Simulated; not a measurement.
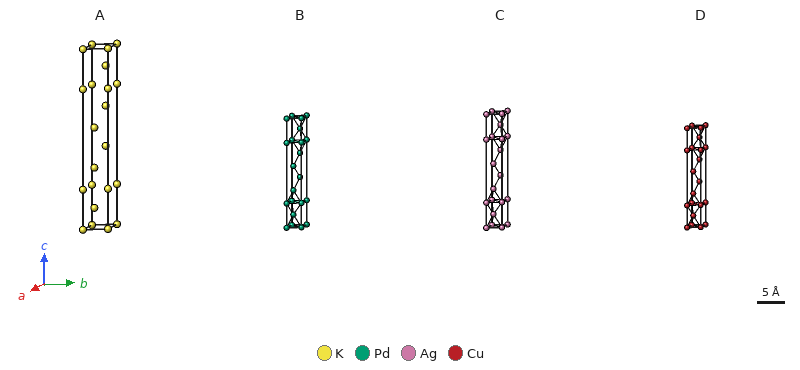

One structure type (space group R-3m for the parent) with different elements on its sites, each relaxed in cell and atoms to zero pressure (within 0.1 GPa). The picture is a ball-and-stick view of the conventional cell (3 times the calculation's cell), seen slightly off an axis. Lengths and directions refer to the drawn axes.

Level of theory: DFT PBE, scalar-relativistic, plane waves, PAW. Settings: plane-wave cutoff 420 eV; occupations gaussian; smearing width 0.1 eV; no spin polarisation. The k-mesh is chosen for each cell (12×12×12, 18×18×18).

Question: Give the formulas, and rank the crystals by volume per atom, smallest first.

Answer: D = Cu (12.0 Å³), B = Pd (15.4 Å³), C = Ag (17.9 Å³), A = K (73.4 Å³).

Question: Which have a band gap?

Answer: K: metallic; Pd: metallic; Ag: metallic; Cu: metallic.

Time and hardware: 4 of the runs behind this (PBE cell relaxation; inputs of 3 atoms) took 71 s to 3.3 min of wall time each, on one thread of Arm Neoverse V1 or Intel Xeon Platinum 8488C (Sapphire Rapids). The hosts were shared, so the times are rough. The program was a development build.
